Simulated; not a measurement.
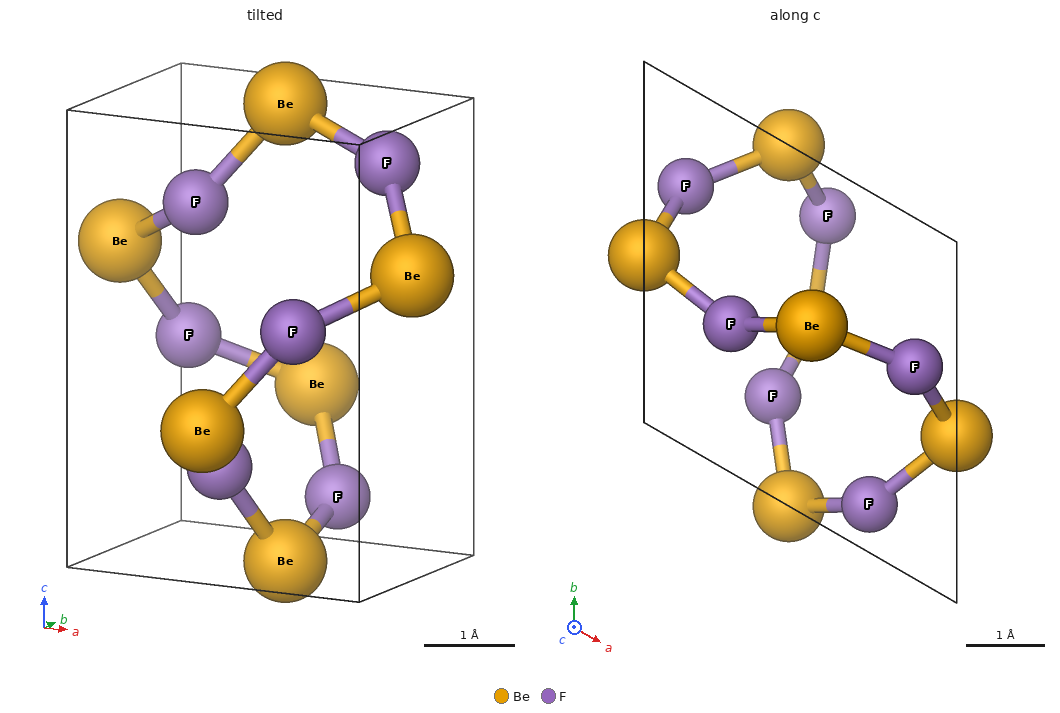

The figure gives a ball-and-stick picture of the atoms, viewed slightly off an axis and along the c axis. Atoms at the boundary of the conventional unit cell (the box) are drawn once for each face, edge or corner they touch.

BeF$_{2}$, space group P3_121 (No. 152), a = 4.680 Å, b = 4.680 Å, c = 5.138 Å, α = 90.00°, β = 90.00°, γ = 120.00°. The structure comes from an entry, possibly a prediction, of the Crystallography Open Database. Earlier steps of the study, as a rule a relaxation of our own, may have changed the cell and positions, so they can lie some per cent off the listed ones. It was run through an electronic-structure code as a DFT input.

This one geometry was computed with an electronic-structure code (DFT, plane waves, PAW) at four levels of theory: PBE, r2SCAN, PBE0 and HSE06. It was relaxed beforehand with r2SCAN.

### Which level gives the highest pressure at this volume, and what does that say about its equilibrium volume?

Highest: PBE (3.8 GPa), which points to the largest equilibrium volume. Lowest, with the smallest volume: r2SCAN (0.0 GPa). Levels within 0.5 GPa of each other can't be told apart.

### How does the band gap change with the level of theory?

PBE: a gap of 8.63 eV, indirect; r2SCAN: a gap of 9.43 eV, indirect; HSE06: a gap of 10.91 eV, indirect; PBE0: a gap of 11.69 eV, indirect.

### Collect the results in a table.

| level | cutoff (eV) | k-mesh of the run's cell | gap (eV) | pressure (GPa) |
| --- | --- | --- | --- | --- |
| PBE | 420 | 6×6×6 | 8.63 | 3.8 |
| r2SCAN | 500 | 6×6×6 | 9.43 | 0.0 |
| PBE0 | 420 | 6×6×4 | 11.69 | 0.6 |
| HSE06 | 420 | 6×6×4 | 10.91 | 0.6 |

Gaps are taken on the k-mesh or band path of each run.

Wall time of the runs with 9 atoms in the input: PBE band structure, 7.9 s on 2 threads; r2SCAN single point, 8.2 s on 2 threads; PBE0 single point, 48 s on one NVIDIA H100 GPU, with 2 threads; HSE06 single point, 87 s on one NVIDIA H100 GPU, with 2 threads. They ran on 2 threads of AMD EPYC 7R13 (Zen 3), plus one NVIDIA H100 GPU for 2 of the runs. The times give a sense of scale, and aren't a controlled comparison. The hosts were shared with other jobs. The program was a development build.
